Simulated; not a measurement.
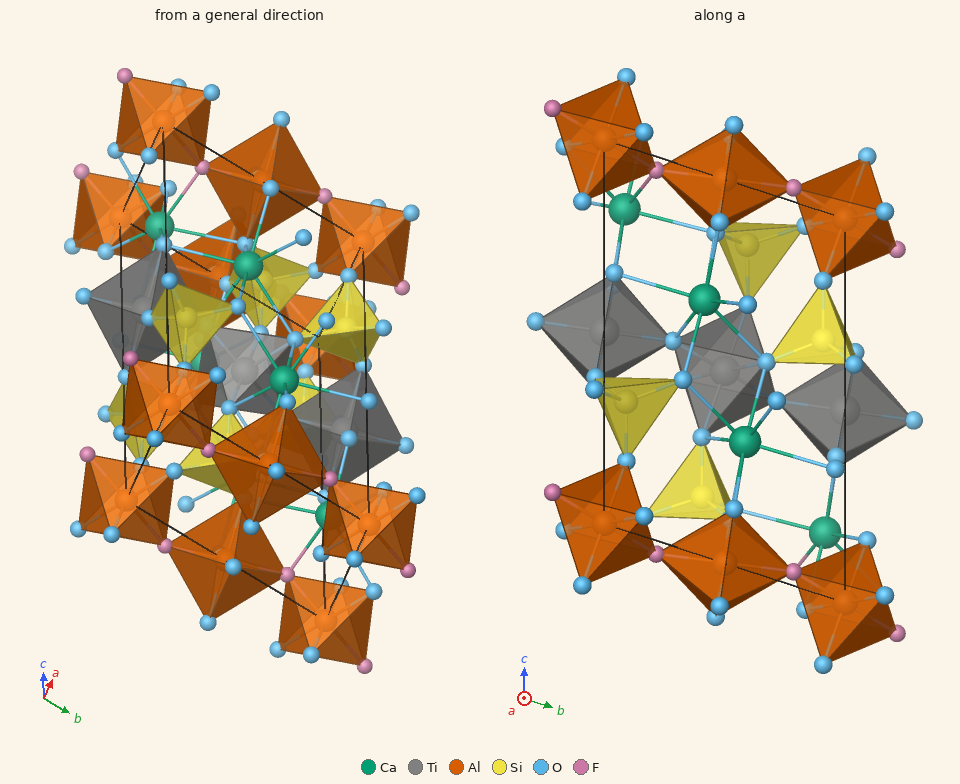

A polyhedral rendering, viewed from a general direction and along the a axis. The outline marks the conventional unit cell. A few atoms beyond the faces are included.

The composition is Ca$_{2}$TiAlSi$_{2}$O$_{9}$F.

What is the coordination of F?

Answer. Two Al and one Ca.

To which atoms is each Ti bonded?

Answer. Each Ti has six O in a distorted octahedral arrangement.

Describe the connectivity.

Answer. The bonds build a three-dimensional framework.

The model was built from a structure listed in the Materials Project. Earlier steps of the study may have refined or changed the cell and positions. It was run through an electronic-structure code as a DFT input.

At this level of theory the cell isn't at rest (stretched, at -6 GPa), so its distances can differ from those at equilibrium, the more so the softer the solid.

Time and hardware: the run behind this (32 atoms in its input) needed 2.5 min on one thread of Intel Xeon Platinum 8259CL (Skylake/Cascade Lake). The host was shared, so the time is rough. The program was a development build.
